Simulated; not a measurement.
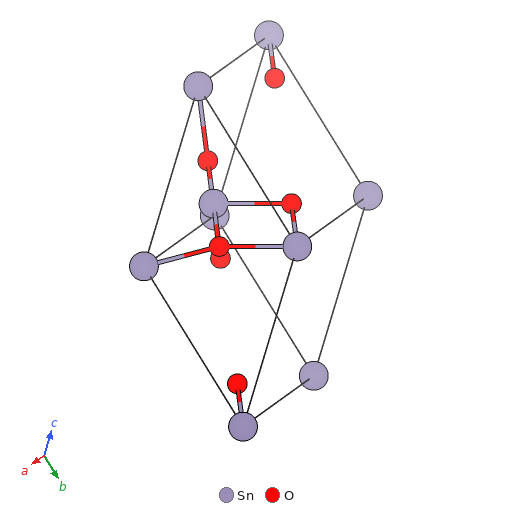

System: SnO₂, space group I4_1/amd (No. 141). The picture shows the cell.

The given structure:
```
CELL_PARAMETERS angstrom
-1.98611 1.98611 5.09017
1.98611 -1.98611 5.09017
1.98611 1.98611 -5.09017
ATOMIC_POSITIONS crystal
Sn 0.75000 0.25000 0.50000
Sn 0.00000 0.00000 0.00000
O 0.79700 0.79700 0.00000
O 0.95300 0.45300 0.50000
O 0.20300 0.20300 0.00000
O 0.54700 0.04700 0.50000
```

Displacement pattern for amplitude 1 (x, y, z for each atom, in the order of the cell):
```json
{"atom": "Sn1", "x": "0.00", "y": "-0.14", "z": "0.00"}
{"atom": "Sn2", "x": "0.00", "y": "-0.14", "z": "0.00"}
{"atom": "O3", "x": "0.00", "y": "1.00", "z": "0.00"}
{"atom": "O4", "x": "0.00", "y": "1.00", "z": "0.00"}
{"atom": "O5", "x": "0.02", "y": "0.02", "z": "0.00"}
{"atom": "O6", "x": "0.02", "y": "0.02", "z": "0.00"}
```

How it was computed, with an electronic-structure code: a normal mode of the cell frozen into a crystal at growing amplitude, by plane-wave density functional theory with PAW datasets, free energies less that of the undisturbed cell, pressure positive in compression; scalar-relativistic. Level: LDA, no spin polarisation.

- wave cutoff: 420 eV
- k mesh: 10×10×10
- occupations: Gaussian
- smearing width: 0.05 eV
- k shift: (0, 0, 0) (mesh steps)
- start: relaxed

The points at mode amplitude −0.15, −0.05, 0.1 and 0.2 follow from computed ones by symmetry.

What does the calculation give for the energy change, force along the mode, pressure and gap on the k mesh against mode amplitude? The mode amplitude takes the values −0.200, −0.150, −0.100, −0.050, 0.000, 0.025, 0.050, 0.075, 0.100, 0.125, 0.150, 0.175, 0.200 Å.

The energy rises on both sides of the starting structure, which is therefore the lowest of these points. The energy change is 167.6 meV/cell at mode amplitude −0.200 Å and 167.6 meV/cell at 0.200 Å; the lowest computed point is at mode amplitude 0.000 Å (0.0 meV/cell). The force along the mode falls from 1.71 eV/Å at mode amplitude −0.200 Å to −1.71 eV/Å at 0.200 Å, and changes sign near 0.000 Å. The pressure goes from −0.571 GPa at mode amplitude −0.200 Å to −0.571 GPa at 0.200 Å, not monotonically, with a high of −0.014 GPa at 0.000 Å.

```
mode amplitude, largest move (Å)  energy change (meV/cell)  force along the mode (eV/Å)  pressure (GPa)  gap on the k mesh (eV)
                          -0.200                     167.6                         1.71          -0.571                   1.674
                          -0.150                      93.3                         1.26          -0.334                   1.701
                          -0.100                      41.2                         0.83          -0.158                   1.720
                          -0.050                      10.2                         0.41          -0.051                   1.731
                           0.000                       0.0                         0.00          -0.014                   1.735
                           0.025                       2.6                        -0.20          -0.023                   1.734
                           0.050                      10.2                        -0.41          -0.051                   1.731
                           0.075                      23.1                        -0.62          -0.096                   1.727
                           0.100                      41.2                        -0.83          -0.158                   1.720
                           0.125                      64.6                        -1.04          -0.238                   1.712
                           0.150                      93.3                        -1.26          -0.334                   1.701
                           0.175                     127.6                        -1.48          -0.445                   1.688
                           0.200                     167.6                        -1.71          -0.571                   1.674
```

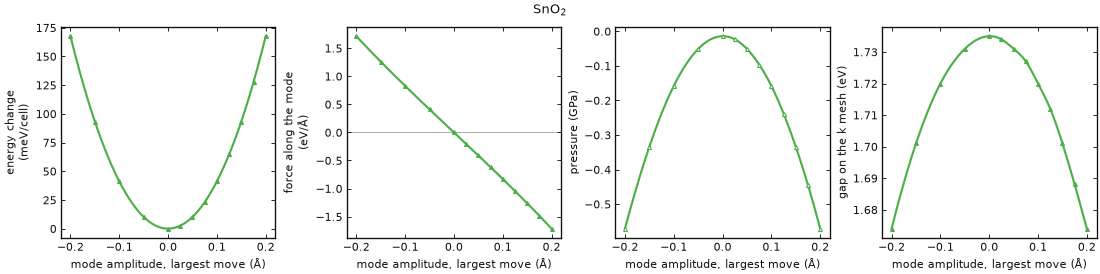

Cost: 9 of the runs behind this (LDA single point; inputs of 6 atoms) took 11 to 47 s of wall time each (median 29 s), on 1 to 2 threads of Intel Xeon Platinum 8375C (Ice Lake) or virtual AMD Turin (Zen 5). Launch command of the longest: `dft run input.yaml --threads 2 --pin off --max-ram 5120MiB --backend cpu --events-out ev --progress --plain --runs-dir out`. The hosts were shared, so the times are rough. The program was a development build.
